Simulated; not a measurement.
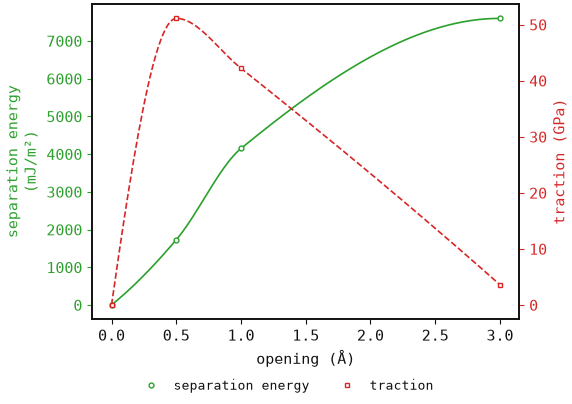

How it was computed, with an electronic-structure code: rigid opening of a crystal across a plane by lengthening cell vector c along the normal, one cut a cell, unrelaxed, by plane-wave density functional theory with PAW datasets, free energies less that of the undisturbed cell; scalar-relativistic. Level: PBE, no spin polarisation.

- wave cutoff: 420 eV
- k mesh: 14×19×7
- occupations: Gaussian
- smearing width: 0.15 eV
- k shift: (0, 0, 0) (mesh steps)
- start: relaxed
- height of the cut: 0 (fraction of cell vector c)

Structure:
```xyz
12
Lattice="4.3329 0.0000 0.0000 0.0000 2.1665 -2.1665 0.0000 6.4994 6.4994" Properties=species:S:1:pos:R:3 pbc="T T T"
Ti    0.0000    1.6247    1.6247
Ti    2.1665    3.7912    1.6247
Ti    0.0000    3.7912    3.7912
Ti    2.1665    5.9577    3.7912
Ti    0.0000    5.9577    5.9577
Ti    2.1665    1.6247   -0.5417
C     2.1665    1.6247    1.6247
C     0.0000    3.7912    1.6247
C     2.1665    3.7912    3.7912
C     0.0000    5.9577    3.7912
C     2.1665    5.9577    5.9577
C     0.0000    1.6247   -0.5417
```

Separation energy and traction against opening for TiC, space group Fm-3m (No. 225).

The separation energy rises from 0.0 mJ/m² at opening 0.0 Å to 7598.0 mJ/m² at 3.0 Å. The traction goes from 0.00 GPa at opening 0.0 Å to 3.59 GPa at 3.0 Å, not monotonically, with a high of 51.11 GPa at 0.5 Å.

Time and hardware: 4 of the runs behind this (PBE single point; inputs of 12 atoms) needed 82 s to 2.1 min of wall time each, on 2 threads of Arm Neoverse V1. Launch command: `dft run input.yaml --threads 2 --pin off --max-ram 5120MiB --backend cpu --events-out ev --progress --plain --runs-dir out`. The hosts were shared, so the times are rough. The program was a development build.
